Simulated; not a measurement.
System: K3FeF6.

Space group Fm-3m; not relaxed (largest force 0.3 eV/Å); the calculation finds a residual pressure of about 3 GPa at this fixed cell; spin-polarised. Net moment 5.0 μB in the 10-atom cell of the calculation; other magnetic orders weren't tried. Effective Hubbard U: 5.3 eV on Fe d. The cell comes from a database of computed structures, not from a measurement.

```yaml
crystal:
  lattice:
    - [8.76187, 0.00000, 0.00000]
    - [0.00000, 8.76187, 0.00000]
    - [0.00000, 0.00000, 8.76187]
  atoms:
    - { symbol: K, position: [0.25000, 0.25000, 0.25000] }
    - { symbol: K, position: [0.75000, 0.75000, 0.25000] }
    - { symbol: K, position: [0.75000, 0.25000, 0.75000] }
    - { symbol: K, position: [0.25000, 0.75000, 0.75000] }
    - { symbol: K, position: [0.75000, 0.25000, 0.25000] }
    - { symbol: K, position: [0.25000, 0.75000, 0.25000] }
    - { symbol: K, position: [0.25000, 0.25000, 0.75000] }
    - { symbol: K, position: [0.75000, 0.75000, 0.75000] }
    - { symbol: K, position: [0.50000, 0.00000, 0.00000] }
    - { symbol: K, position: [0.00000, 0.50000, 0.00000] }
    - { symbol: K, position: [0.00000, 0.00000, 0.50000] }
    - { symbol: K, position: [0.50000, 0.50000, 0.50000] }
    - { symbol: Fe, position: [0.00000, 0.00000, 0.00000] }
    - { symbol: Fe, position: [0.50000, 0.50000, 0.00000] }
    - { symbol: Fe, position: [0.50000, 0.00000, 0.50000] }
    - { symbol: Fe, position: [0.00000, 0.50000, 0.50000] }
    - { symbol: F, position: [0.22029, 0.00000, 0.00000] }
    - { symbol: F, position: [0.72029, 0.50000, 0.00000] }
    - { symbol: F, position: [0.72029, 0.00000, 0.50000] }
    - { symbol: F, position: [0.22029, 0.50000, 0.50000] }
    - { symbol: F, position: [0.77971, 0.00000, 0.00000] }
    - { symbol: F, position: [0.27971, 0.50000, 0.00000] }
    - { symbol: F, position: [0.27971, 0.00000, 0.50000] }
    - { symbol: F, position: [0.77971, 0.50000, 0.50000] }
    - { symbol: F, position: [0.00000, 0.22029, 0.00000] }
    - { symbol: F, position: [0.50000, 0.72029, 0.00000] }
    - { symbol: F, position: [0.50000, 0.22029, 0.50000] }
    - { symbol: F, position: [0.00000, 0.72029, 0.50000] }
    - { symbol: F, position: [0.50000, 0.27971, 0.00000] }
    - { symbol: F, position: [0.00000, 0.77971, 0.00000] }
    - { symbol: F, position: [0.00000, 0.27971, 0.50000] }
    - { symbol: F, position: [0.50000, 0.77971, 0.50000] }
    - { symbol: F, position: [0.00000, 0.00000, 0.22029] }
    - { symbol: F, position: [0.50000, 0.50000, 0.22029] }
    - { symbol: F, position: [0.50000, 0.00000, 0.72029] }
    - { symbol: F, position: [0.00000, 0.50000, 0.72029] }
    - { symbol: F, position: [0.50000, 0.00000, 0.27971] }
    - { symbol: F, position: [0.00000, 0.50000, 0.27971] }
    - { symbol: F, position: [0.00000, 0.00000, 0.77971] }
    - { symbol: F, position: [0.50000, 0.50000, 0.77971] }
```

Computed with an electronic-structure code, DFT PBE+U, scalar-relativistic, plane waves, PAW.

> What makes up the frontier states of this crystal?

It is gapped, with a Kohn–Sham gap of 3.9 eV on the k-point mesh.
- The top of the valence band: F 2p (80 %) and Fe 3d (15 %) by Löwdin projection on a minimal orbital set; in space F about 75 %, Fe about 20 % and K little.
- The bottom of the conduction band: Fe 3d (90 %) by Löwdin projection on a minimal orbital set; in space Fe about 80 %, F about 20 % and K little.

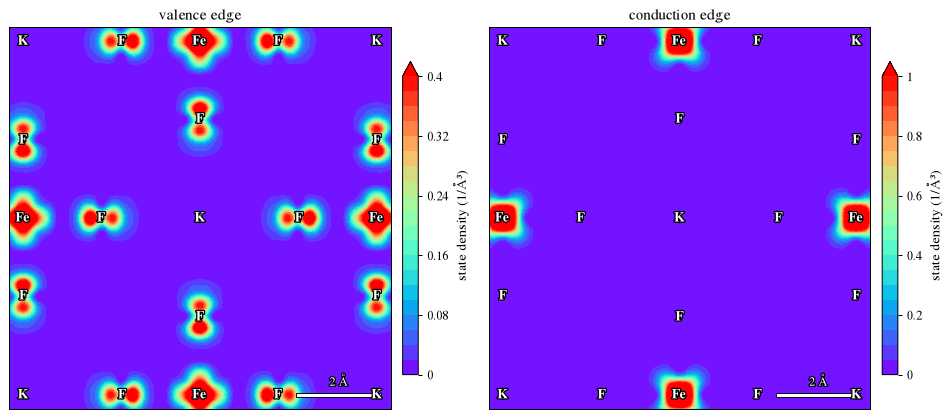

Computed densities of these states (windows −0.6 to 0.0 eV and +3.9 to +4.5 eV about the valence-band maximum) on the (010) plane of the conventional cell.

In a PAW calculation such maps are meaningful between the atoms, not at the nuclei.

Time and hardware: of two timed runs behind this (inputs of 10 atoms), the shorter needed 17 s of wall time and the longer 74 s, on 2 threads of Arm Neoverse N1. Launch command: `dft run input.yaml --threads 2 --pin off --max-ram 4096MiB --backend cpu --events-out ev --progress --plain --runs-dir out`. The hosts were shared, so the times are rough. The program was a development build.
